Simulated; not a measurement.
**NiB2Mo2: one cell, many SCF starts**

Is NiB2Mo2 magnetic at this level, in which order, and do all starts find it? Single-point runs from several starts follow. NiB2Mo2 is taken in its deposited structure (space group Immm), 5 atoms in the cell. Source: COD entry 1510766; the sample's temperature and pressure aren't taken into account.

Computed with an electronic-structure code (DFT PBE, PAW, plane waves, scalar-relativistic, unless a step's input says otherwise).

### 1 The system as given

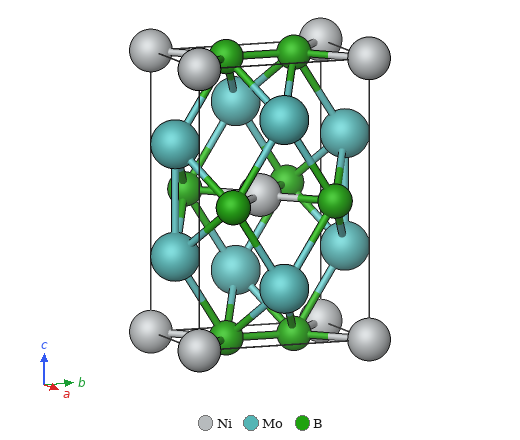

The starting structure, seen slightly off an axis (nickel light grey, molybdenum teal, boron green). Atoms on the faces are drawn again on the opposite ones. The cell drawn here is the conventional one.

Structure file:

```cif
data_structure
_symmetry_space_group_name_H-M 'Immm'
_symmetry_Int_Tables_number 71
_cell_length_a 3.1800
_cell_length_b 4.5500
_cell_length_c 7.0700
_cell_angle_alpha 90.000
_cell_angle_beta 90.000
_cell_angle_gamma 90.000
_cell_volume 102.30
loop_
_atom_site_label
_atom_site_type_symbol
_atom_site_symmetry_multiplicity
_atom_site_Wyckoff_symbol
_atom_site_fract_x
_atom_site_fract_y
_atom_site_fract_z
_atom_site_occupancy
Ni1 Ni 2 a 0.00000 0.00000 0.00000 1
Mo1 Mo 4 j 0.00000 0.50000 0.80000 1
B1 B 4 h 0.50000 0.70000 0.00000 1
```

Atoms are counted from 1 in the order of input.yaml (B5 and so on).

First come: parallel moments, plain SCF; opposed moments +--, plain SCF; no spin polarisation; spin on, no moments given (the program may seed its own), plain SCF; opposed moments +-+, plain SCF. What is tried next depends on their ends.

“Plain SCF” means no search for lower states. 

Site moments are integrals over atomic spheres and don't add up to the total.

### 2 Parallel moments, plain SCF

input.yaml

```yaml
crystal:
  lattice:
    - [-1.59, 2.275, 3.535]
    - [1.59, -2.275, 3.535]
    - [1.59, 2.275, -3.535]
  atoms:
    - { symbol: Ni, position: [0.0, 0.0, 0.0], spin: 2.0 }
    - { symbol: Mo, position: [0.3, 0.8, 0.5], spin: 2.0 }
    - { symbol: Mo, position: [0.7, 0.2, 0.5], spin: 2.0 }
    - { symbol: B, position: [0.7, 0.5, 0.2] }
    - { symbol: B, position: [0.3, 0.5, 0.8] }
magnetization:
  spin_polarized: true
hamiltonian:
  xc: pbe
  pseudopotentials: { kind: paw }
basis:
  ecutwfc: 420
kpoints:
  mp_grid: { grid: [5, 7, 8] }
scf:
  occupations: { method: gaussian, width: 0.1 }
  lower_state_search: "off"
output:
  forces: true
  stress: true
```

The program printed, cut to the lines that bear on the results:

```text
Warning: crystal.symmetry: narrowed to the stabiliser of the k-point mesh — unitary ops 8 → 2; excluded 6 operations that carry a point of the 5×7×8 mesh (shift [0, 0, 0]) off the mesh (the run samples exactly the mesh kpoints.mp_grid names, as under crystal.symmetry.detect: false, and [...]
Pseudopotentials: kind: paw
Pseudopotential: Ni, paw, valence charge 18, recommended cutoff 420 eV (normal), Ni.paw
Pseudopotential: Mo, paw, valence charge 14, recommended cutoff 420 eV (normal), Mo.paw
Pseudopotential: B, paw, valence charge 3, recommended cutoff 420 eV (normal), B.paw
Functional definition: PBE
[...]
Crystal: 5 atoms, lattice volume = 51.148 Å³
Basis set: ecut = 420 eV, 997 PW (Γ), exchange–correlation on 64×64×64 points (8 copies of the dense FFT grid, shifted against one another)
Bands: 35, of which v1, the nominal top of the filled ones, is band 26 counted from 1 (25 counted from 0)
Symmetry: 2 space group operations
k-points: 141 of 280
[...]
Starting moments: Σ|m| = 6 μB on 3 of 5 sites
[...]
SCF iter   1: F=—  HF=-16070.750057 eV  |F-HF|=—  |Δ(HF+E_count)|=         —  Δρ=1.72e-1 (↑1.58e-1 ↓1.72e-1)  dr2=3.23e1  dr2_m=8.29e0  M=0.665 μB ∫|m|=1.008 μB  β_m=0.30  ethr=3.10e-3  ⟨swp⟩=5.4  Hψ=35862  notcnv=0
[...]
spin=Collinear: Kerker preconditioning applied to the charge; magnetization (m = ρ↑ − ρ↓) channel mixes plain (no charge-response kernel on spin).
[...]
spin-set hold released at iteration 8 (site moments contracting): the magnetisation degrees of freedom join the quasi-Newton model from the next iteration; the mixer history was flushed
[...]
SCF iter  18: F=-16066.046030 eV  HF=-16066.046030 eV  |F-HF|=4.04e-10  |Δ(HF+E_count)|=  1.66e-10  Δρ=6.14e-7 (↑6.14e-7 ↓4.76e-7)  dr2=4.54e-10  dr2_m=1.15e-11  M=-0.000 μB ∫|m|=0.000 μB  ethr=8.74e-12  ⟨swp⟩=1.7  Hψ=20806  notcnv=0
WARN: the starting moments were not kept: the SCF closed with an absolute magnetisation of 5.8e-6 μB, where they sum to 6 μB in size (3 sites). That is at most 0.1 of that sum. Measured as dr2_m measures the in/out step, that magnetisation stands 8.3e-12 eV from none, at or under the [...]
SCF converged after 18 iterations
Magnetization: -0.0000 μB (26.0000 up, 26.0000 down)
Absolute magnetization: 0.0000 μB (∫|ρ↑−ρ↓|, with the PAW one-centre terms)
Spin contamination: 0.0000 ħ² per cell (⟨S²⟩ above its minimum at these occupations)
Per-site moments (μB) at R_I (Å): [(-1.2807817509367013e-6, 0.8644139023241412), (-9.031739242370429e-7, 0.9546141272131897), (-9.031739242137375e-7, 0.9546141272131896), (2.9471006543690134e-7, 0.7507499999999999), (2.947100654004354e-7, 0.7507499999999999)]
Free energy (F): -16066.046030 eV
[...]
E sigma→0 (E₀):  -16066.041097 eV
Entropy (-TS):   -0.009866 eV (-1.973 meV/atom)
Fermi energy:    20.031489 eV
[...]
--- Forces (eV/Å), atoms counted from 1 ---
  atom   1  Ni     0.00000000     0.00000000     0.00000000
  atom   2  Mo    -0.02517043     0.02360874     0.05417918
  atom   3  Mo     0.02517043    -0.02360874    -0.05417918
  atom   4  B      0.00410454     0.13468732    -0.00644380
  atom   5  B     -0.00410454    -0.13468732     0.00644380
[...]
--- Stress (GPa, compression-positive) ---
        3.704182       0.172996      -0.057170
        0.172996       3.688038       0.058159
       -0.057170       0.058159       4.363655
  P = ⅓ Tr σ = 3.9186 GPa (39.186 kbar)
```

Wall time 25 s (2 threads of an Arm CPU, shared host); peak memory 0.61 GiB.

End: non-magnetic, no gap on the k-mesh.

### 3 Opposed moments +--, plain SCF

Edit input.yaml of step 2 so:

```diff
@@ -7,4 +7,4 @@
     - { symbol: Ni, position: [0.0, 0.0, 0.0], spin: 2.0 }
-    - { symbol: Mo, position: [0.3, 0.8, 0.5], spin: 2.0 }
-    - { symbol: Mo, position: [0.7, 0.2, 0.5], spin: 2.0 }
+    - { symbol: Mo, position: [0.3, 0.8, 0.5], spin: -2.0 }
+    - { symbol: Mo, position: [0.7, 0.2, 0.5], spin: -2.0 }
     - { symbol: B, position: [0.7, 0.5, 0.2] }
```

The program printed, cut to the lines that bear on the results:

```text
[... 24 lines as in an earlier run ...]
Starting moments: Σ|m| = 6 μB on 3 of 5 sites
[... 2 lines as in an earlier run ...]
SCF iter   1: F=—  HF=-16070.936136 eV  |F-HF|=—  |Δ(HF+E_count)|=         —  Δρ=2.13e-1 (↑7.25e-2 ↓2.13e-1)  dr2=3.20e1  dr2_m=7.46e0  M=-0.237 μB ∫|m|=1.131 μB  β_m=0.30  ethr=3.10e-3  ⟨swp⟩=5.4  Hψ=36360  notcnv=0
[...]
[... 1 line as in an earlier run ...]
[...]
spin-set hold released at iteration 9 (site moments contracting): the magnetisation degrees of freedom join the quasi-Newton model from the next iteration; the mixer history was flushed
[...]
SCF iter  18: F=-16066.046030 eV  HF=-16066.046030 eV  |F-HF|=2.85e-9  |Δ(HF+E_count)|=   1.51e-9  Δρ=1.61e-6 (↑1.61e-6 ↓1.31e-6)  dr2=3.28e-9  dr2_m=3.90e-11  M=0.000 μB ∫|m|=0.000 μB  ethr=3.79e-11  ⟨swp⟩=2.0  Hψ=27464  notcnv=0
WARN: the starting moments were not kept: the SCF closed with an absolute magnetisation of 1.0e-5 μB, where they sum to 6 μB in size (3 sites). That is at most 0.1 of that sum. Measured as dr2_m measures the in/out step, that magnetisation stands 2.0e-11 eV from none, at or under the [...]
SCF converged after 18 iterations
Magnetization: 0.0000 μB (26.0000 up, 26.0000 down)
Absolute magnetization: 0.0000 μB (∫|ρ↑−ρ↓|, with the PAW one-centre terms)
Spin contamination: 0.0000 ħ² per cell (⟨S²⟩ above its minimum at these occupations)
Per-site moments (μB) at R_I (Å): [(-1.917598985067021e-6, 0.8644139023241412), (1.2649484224907205e-6, 0.9546141272131897), (1.264948422478341e-6, 0.9546141272131896), (-9.309838329688577e-7, 0.7507499999999999), (-9.309838329508384e-7, 0.7507499999999999)]
Free energy (F): -16066.046030 eV
[...]
E sigma→0 (E₀):  -16066.041097 eV
Entropy (-TS):   -0.009866 eV (-1.973 meV/atom)
Fermi energy:    20.031486 eV
[... 27 lines left out: energy terms, forces, stress ...]
```

It took 24 s on 2 threads of an Arm CPU, shared host; peak memory 0.61 GiB.

Nothing new: the 18 iterations lead to the state found in step 2 (non-magnetic).

### 4 No spin polarisation

input.yaml

```yaml
crystal:
  lattice:
    - [-1.59, 2.275, 3.535]
    - [1.59, -2.275, 3.535]
    - [1.59, 2.275, -3.535]
  atoms:
    - { symbol: Ni, position: [0.0, 0.0, 0.0] }
    - { symbol: Mo, position: [0.3, 0.8, 0.5] }
    - { symbol: Mo, position: [0.7, 0.2, 0.5] }
    - { symbol: B, position: [0.7, 0.5, 0.2] }
    - { symbol: B, position: [0.3, 0.5, 0.8] }
hamiltonian:
  xc: pbe
  pseudopotentials: { kind: paw }
basis:
  ecutwfc: 420
kpoints:
  mp_grid: { grid: [5, 7, 8] }
scf:
  occupations: { method: gaussian, width: 0.1 }
  lower_state_search: "off"
output:
  forces: true
  stress: true
```

The program printed, cut to the lines that bear on the results:

```text
[... 13 lines as in an earlier run ...]
Bands: 31, of which v1, the nominal top of the filled ones, is band 26 counted from 1 (25 counted from 0)
[... 9 lines as in an earlier run ...]
[...]
[... 2 lines as in an earlier run ...]
SCF iter   1: F=—  HF=-16066.045380 eV  |F-HF|=—  |Δ(HF+E_count)|=         —  Δρ=4.22e-3  dr2=4.84e-3  ethr=1.77e-3  ⟨swp⟩=5.2  Hψ=16602  notcnv=0
[...]
SCF iter   6: F=-16066.046030 eV  HF=-16066.046030 eV  |F-HF|=1.04e-8  |Δ(HF+E_count)|=   7.65e-8  Δρ=5.41e-6  dr2=1.48e-8  ethr=1.92e-10  ⟨swp⟩=4.0  Hψ=15929  notcnv=0
[...]
SCF converged after 6 iterations
Free energy (F): -16066.046030 eV
[...]
E sigma→0 (E₀):  -16066.041097 eV
Entropy (-TS):   -0.009866 eV (-1.973 meV/atom)
Fermi energy:    20.031485 eV
[... 27 lines left out: energy terms, forces, stress ...]
```

It took 4.6 s on 2 threads of an Arm CPU, shared host; peak memory 0.46 GiB.

The run ends in the same state as step 2 (non-magnetic); it took 6 iterations.

### 5 Spin on, no moments given (the program may seed its own), plain SCF

Edit input.yaml of step 4 so:

```diff
@@ -24 +24,3 @@
   stress: true
+magnetization:
+  spin_polarized: true
```

The program printed, cut to the lines that bear on the results:

```text
[... 1 line as in an earlier run ...]
band count auto-derived: 36 (N_el = 52.0; filled up to band 26; 32 by the electrons, moments and atoms)
[... 12 lines as in an earlier run ...]
Bands: 36, of which v1, the nominal top of the filled ones, is band 26 counted from 1 (25 counted from 0)
[... 9 lines as in an earlier run ...]
[...]
[... 2 lines as in an earlier run ...]
SCF iter   1: F=—  HF=-16075.500824 eV  |F-HF|=—  |Δ(HF+E_count)|=         —  Δρ=1.30e-1 (↑1.30e-1 ↓1.30e-1)  dr2=5.04e1  dr2_m=0.00e0  M=0.000 μB ∫|m|=0.000 μB  β_m=0.30  ethr=3.10e-3  ⟨swp⟩=5.2  Hψ=18043  notcnv=0  defer=54
[...]
[... 1 line as in an earlier run ...]
[...]
SCF iter  16: F=-16066.046030 eV  HF=-16066.046030 eV  |F-HF|=2.16e-9  |Δ(HF+E_count)|=   2.86e-8  Δρ=8.56e-7 (↑8.56e-7 ↓8.56e-7)  dr2=1.33e-9  dr2_m=0.00e0  M=0.000 μB ∫|m|=0.000 μB  ethr=1.92e-10  ⟨swp⟩=2.9  Hψ=14879  notcnv=0
[...]
SCF converged after 16 iterations
Magnetization: 0.0000 μB (26.0000 up, 26.0000 down)
Absolute magnetization: 0.0000 μB (∫|ρ↑−ρ↓|)
Spin contamination: 0.0000 ħ² per cell (⟨S²⟩ above its minimum at these occupations)
Per-site moments (μB) at R_I (Å): [(0.0, 0.8644139023241412), (0.0, 0.9546141272131897), (0.0, 0.9546141272131896), (0.0, 0.7507499999999999), (0.0, 0.7507499999999999)]
Free energy (F): -16066.046030 eV
[...]
E sigma→0 (E₀):  -16066.041097 eV
Entropy (-TS):   -0.009866 eV (-1.973 meV/atom)
Fermi energy:    20.031506 eV
[... 27 lines left out: energy terms, forces, stress ...]
```

It took 15 s on 2 threads of an Arm CPU, shared host; peak memory 0.62 GiB.

This is the state of step 2 again (non-magnetic), after 16 iterations.

### 6 Opposed moments +-+, plain SCF

input.yaml

```yaml
crystal:
  lattice:
    - [-1.59, 2.275, 3.535]
    - [1.59, -2.275, 3.535]
    - [1.59, 2.275, -3.535]
  atoms:
    - { symbol: Ni, position: [0.0, 0.0, 0.0], spin: 2.0 }
    - { symbol: Mo, position: [0.3, 0.8, 0.5], spin: -2.0 }
    - { symbol: Mo, position: [0.7, 0.2, 0.5], spin: 2.0 }
    - { symbol: B, position: [0.7, 0.5, 0.2] }
    - { symbol: B, position: [0.3, 0.5, 0.8] }
magnetization:
  spin_polarized: true
hamiltonian:
  xc: pbe
  pseudopotentials: { kind: paw }
basis:
  ecutwfc: 420
kpoints:
  mp_grid: { grid: [5, 7, 8] }
scf:
  occupations: { method: gaussian, width: 0.1 }
  lower_state_search: "off"
output:
  forces: true
  stress: true
```

The program printed, cut to the lines that bear on the results:

```text
Warning: crystal.symmetry: narrowed to the stabiliser of the k-point mesh — unitary ops 4 → 1; excluded 3 operations that carry a point of the 5×7×8 mesh (shift [0, 0, 0]) off the mesh (the run samples exactly the mesh kpoints.mp_grid names, as under crystal.symmetry.detect: false, and [...]
[... 13 lines as in an earlier run ...]
Symmetry: 1 space group operations
k-points: 141 of 280 (time reversal used)
[... 8 lines as in an earlier run ...]
Starting moments: Σ|m| = 6 μB on 3 of 5 sites
[... 2 lines as in an earlier run ...]
SCF iter   1: F=—  HF=-16071.012891 eV  |F-HF|=—  |Δ(HF+E_count)|=         —  Δρ=1.92e-1 (↑1.20e-1 ↓1.92e-1)  dr2=3.20e1  dr2_m=7.57e0  M=0.125 μB ∫|m|=1.293 μB  β_m=0.30  ethr=3.10e-3  ⟨swp⟩=5.5  Hψ=36453  notcnv=0
[...]
[... 1 line as in an earlier run ...]
[...]
spin-set hold released at iteration 9 (site moments contracting): the magnetisation degrees of freedom join the quasi-Newton model from the next iteration; the mixer history was flushed
[...]
SCF iter  19: F=-16066.046030 eV  HF=-16066.046030 eV  |F-HF|=3.44e-9  |Δ(HF+E_count)|=  1.24e-10  Δρ=1.68e-6 (↑1.68e-6 ↓1.35e-6)  dr2=3.60e-9  dr2_m=4.27e-11  M=-0.000 μB ∫|m|=0.000 μB  ethr=4.32e-12  ⟨swp⟩=1.0  Hψ=27569  notcnv=0
WARN: the starting moments were not kept: the SCF closed with an absolute magnetisation of 1.1e-5 μB, where they sum to 6 μB in size (3 sites). That is at most 0.1 of that sum. Measured as dr2_m measures the in/out step, that magnetisation stands 4.0e-11 eV from none, at or under the [...]
SCF converged after 19 iterations
Magnetization: -0.0000 μB (26.0000 up, 26.0000 down)
Absolute magnetization: 0.0000 μB (∫|ρ↑−ρ↓|, with the PAW one-centre terms)
Spin contamination: 0.0000 ħ² per cell (⟨S²⟩ above its minimum at these occupations)
Per-site moments (μB) at R_I (Å): [(-2.8840258430197296e-6, 0.8644139023241412), (-3.0519394842303905e-6, 0.9546141272131897), (2.0389973686838542e-6, 0.9546141272131896), (-9.092584149203709e-8, 0.7507499999999999), (-9.045541935225507e-8, 0.7507499999999999)]
Free energy (F): -16066.046030 eV
[...]
E sigma→0 (E₀):  -16066.041097 eV
Entropy (-TS):   -0.009866 eV (-1.973 meV/atom)
Fermi energy:    20.031485 eV
[... 27 lines left out: energy terms, forces, stress ...]
```

Run time: 50 s. Hardware: 2 threads of an Arm CPU, shared host; peak memory 0.69 GiB.

This is the state of step 2 again (non-magnetic), after 19 iterations.

### 7 Parallel moments scaled by 0.2, plain SCF

Edit input.yaml of step 6 so:

```diff
@@ -6,5 +6,5 @@
   atoms:
-    - { symbol: Ni, position: [0.0, 0.0, 0.0], spin: 2.0 }
-    - { symbol: Mo, position: [0.3, 0.8, 0.5], spin: -2.0 }
-    - { symbol: Mo, position: [0.7, 0.2, 0.5], spin: 2.0 }
+    - { symbol: Ni, position: [0.0, 0.0, 0.0], spin: 0.4 }
+    - { symbol: Mo, position: [0.3, 0.8, 0.5], spin: 0.4 }
+    - { symbol: Mo, position: [0.7, 0.2, 0.5], spin: 0.4 }
     - { symbol: B, position: [0.7, 0.5, 0.2] }
```

The program printed, cut to the lines that bear on the results:

```text
[... 13 lines as in an earlier run ...]
Bands: 32, of which v1, the nominal top of the filled ones, is band 26 counted from 1 (25 counted from 0)
[... 10 lines as in an earlier run ...]
Starting moments: Σ|m| = 1.2 μB on 3 of 5 sites
[... 2 lines as in an earlier run ...]
SCF iter   1: F=—  HF=-16072.567354 eV  |F-HF|=—  |Δ(HF+E_count)|=         —  Δρ=1.07e-1 (↑1.01e-1 ↓1.07e-1)  dr2=3.33e1  dr2_m=3.48e-1  M=0.090 μB ∫|m|=0.176 μB  β_m=0.30  ethr=3.10e-3  ⟨swp⟩=5.2  Hψ=32646  notcnv=0
[...]
[... 1 line as in an earlier run ...]
[...]
spin-set hold released at iteration 8 (site moments contracting): the magnetisation degrees of freedom join the quasi-Newton model from the next iteration; the mixer history was flushed
[...]
SCF iter  17: F=-16066.046030 eV  HF=-16066.046030 eV  |F-HF|=1.31e-10  |Δ(HF+E_count)|=  2.02e-10  Δρ=3.99e-7 (↑3.99e-7 ↓3.86e-7)  dr2=2.16e-10  dr2_m=1.32e-11  M=-0.000 μB ∫|m|=0.000 μB  ethr=1.00e-12  ⟨swp⟩=1.0  Hψ=24818  notcnv=0
WARN: the starting moments were not kept: the SCF closed with an absolute magnetisation of 8.3e-6 μB, where they sum to 1.2 μB in size (3 sites). That is at most 0.1 of that sum. Measured as dr2_m measures the in/out step, that magnetisation stands 7.5e-12 eV from none, at or under the [...]
SCF converged after 17 iterations
Magnetization: -0.0000 μB (26.0000 up, 26.0000 down)
Absolute magnetization: 0.0000 μB (∫|ρ↑−ρ↓|, with the PAW one-centre terms)
Spin contamination: 0.0000 ħ² per cell (⟨S²⟩ above its minimum at these occupations)
Per-site moments (μB) at R_I (Å): [(-5.297627395579373e-7, 0.8644139023241412), (-1.9417500304875534e-6, 0.9546141272131897), (-1.941750030535428e-6, 0.9546141272131896), (6.370468063648756e-7, 0.7507499999999999), (6.370468064135142e-7, 0.7507499999999999)]
Free energy (F): -16066.046030 eV
[...]
E sigma→0 (E₀):  -16066.041097 eV
Entropy (-TS):   -0.009866 eV (-1.973 meV/atom)
Fermi energy:    20.031491 eV
[... 27 lines left out: energy terms, forces, stress ...]
```

Run time: 22 s. Hardware: 2 threads of an Arm CPU, shared host; peak memory 0.59 GiB.

Nothing new: the 17 iterations lead to the state found in step 2 (non-magnetic).

### 8 Moments +-+ scaled by 0.65, plain SCF

Edit input.yaml of step 7 so:

```diff
@@ -6,5 +6,5 @@
   atoms:
-    - { symbol: Ni, position: [0.0, 0.0, 0.0], spin: 0.4 }
-    - { symbol: Mo, position: [0.3, 0.8, 0.5], spin: 0.4 }
-    - { symbol: Mo, position: [0.7, 0.2, 0.5], spin: 0.4 }
+    - { symbol: Ni, position: [0.0, 0.0, 0.0], spin: 1.3 }
+    - { symbol: Mo, position: [0.3, 0.8, 0.5], spin: -1.3 }
+    - { symbol: Mo, position: [0.7, 0.2, 0.5], spin: 1.3 }
     - { symbol: B, position: [0.7, 0.5, 0.2] }
```

The program printed, cut to the lines that bear on the results:

```text
[... 13 lines as in an earlier run ...]
Bands: 34, of which v1, the nominal top of the filled ones, is band 26 counted from 1 (25 counted from 0)
[... 10 lines as in an earlier run ...]
Starting moments: Σ|m| = 3.9 μB on 3 of 5 sites
[... 2 lines as in an earlier run ...]
SCF iter   1: F=—  HF=-16071.956059 eV  |F-HF|=—  |Δ(HF+E_count)|=         —  Δρ=1.56e-1 (↑9.47e-2 ↓1.56e-1)  dr2=3.27e1  dr2_m=3.21e0  M=0.082 μB ∫|m|=0.841 μB  β_m=0.30  ethr=3.10e-3  ⟨swp⟩=5.3  Hψ=35164  notcnv=0
[...]
[... 1 line as in an earlier run ...]
[...]
spin-set hold released at iteration 9 (site moments contracting): the magnetisation degrees of freedom join the quasi-Newton model from the next iteration; the mixer history was flushed
[...]
SCF iter  19: F=-16066.046030 eV  HF=-16066.046030 eV  |F-HF|=4.95e-10  |Δ(HF+E_count)|=  4.87e-10  Δρ=7.92e-7 (↑7.92e-7 ↓5.03e-7)  dr2=5.96e-10  dr2_m=3.70e-11  M=-0.000 μB ∫|m|=0.000 μB  ethr=9.51e-12  ⟨swp⟩=1.7  Hψ=23988  notcnv=0
WARN: the starting moments were not kept: the SCF closed with an absolute magnetisation of 1.1e-5 μB, where they sum to 3.9 μB in size (3 sites). That is at most 0.1 of that sum. Measured as dr2_m measures the in/out step, that magnetisation stands 3.5e-11 eV from none, at or under the [...]
SCF converged after 19 iterations
Magnetization: -0.0000 μB (26.0000 up, 26.0000 down)
Absolute magnetization: 0.0000 μB (∫|ρ↑−ρ↓|, with the PAW one-centre terms)
Spin contamination: 0.0000 ħ² per cell (⟨S²⟩ above its minimum at these occupations)
Per-site moments (μB) at R_I (Å): [(-2.701942822399422e-6, 0.8644139023241412), (-2.781392659390739e-6, 0.9546141272131897), (2.249176337862956e-6, 0.9546141272131896), (-1.2485437388332417e-7, 0.7507499999999999), (-1.261292890927186e-7, 0.7507499999999999)]
Free energy (F): -16066.046030 eV
[...]
E sigma→0 (E₀):  -16066.041097 eV
Entropy (-TS):   -0.009866 eV (-1.973 meV/atom)
Fermi energy:    20.031489 eV
[... 27 lines left out: energy terms, forces, stress ...]
```

Run time: 49 s. Hardware: 2 threads of an Arm CPU, shared host; peak memory 0.68 GiB.

This is the state of step 2 again (non-magnetic), after 19 iterations.

(Part 1 of 2 ends here.)
